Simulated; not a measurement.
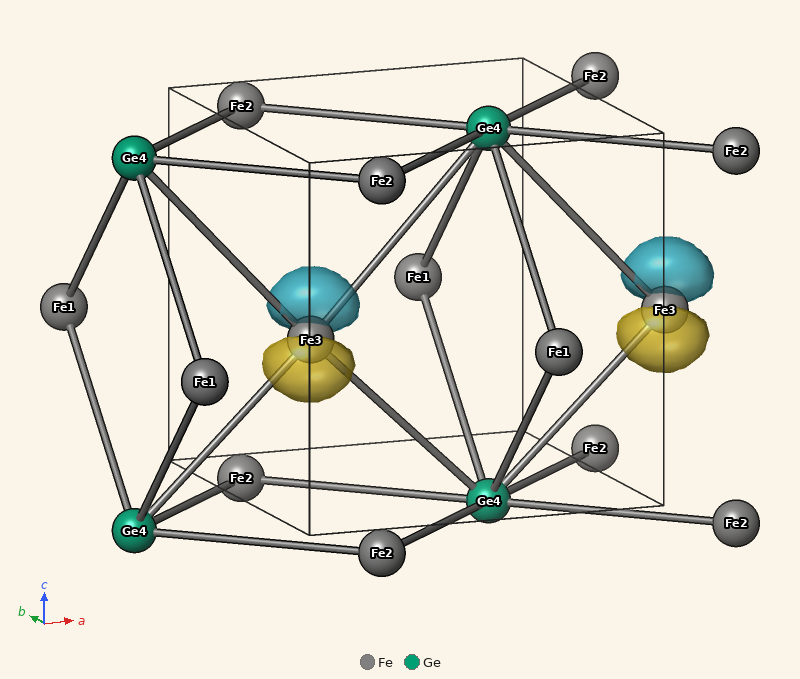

Fe3Ge: one atom of the 4-atom cell (and its periodic copies) was moved a little. Density after less density before, yellow at +2 and cyan at −2 e/Å³, seen slightly off an axis; cell a = 3.66 Å, b = 3.66 Å, c = 3.66 Å, α = 90.00°, β = 90.00°, γ = 90.00°. The lobes lie largely inside the PAW sphere, where the density is a smoothed one.

Space group Pm-3m; the calculation finds a residual pressure of about −3 GPa at this fixed cell; spin-polarised. Net moment 6.4 μB in the 4-atom cell of the calculation; other magnetic orders weren't tried. The cell comes from a database of computed structures, not from a measurement.

Computed with DFT PBE, scalar-relativistic, plane waves, PAW.

Which atom moved, and which way?

Fe3 moved towards the yellow lobe, downwards in the picture. In the run the shift was 0.10 Å roughly along [0 −1 −2] in the axes of the cell drawn.

What restoring force does the calculation give for this move?

The force on it changes by 0.78 eV/Å along the move, against it: a stiffness of about 7.8 eV/Å² for this sublattice shift.

Run times: 7.3 min (moved atom) and 42 s (base cell), on 2 threads of Arm Neoverse N1, with other jobs on the host.
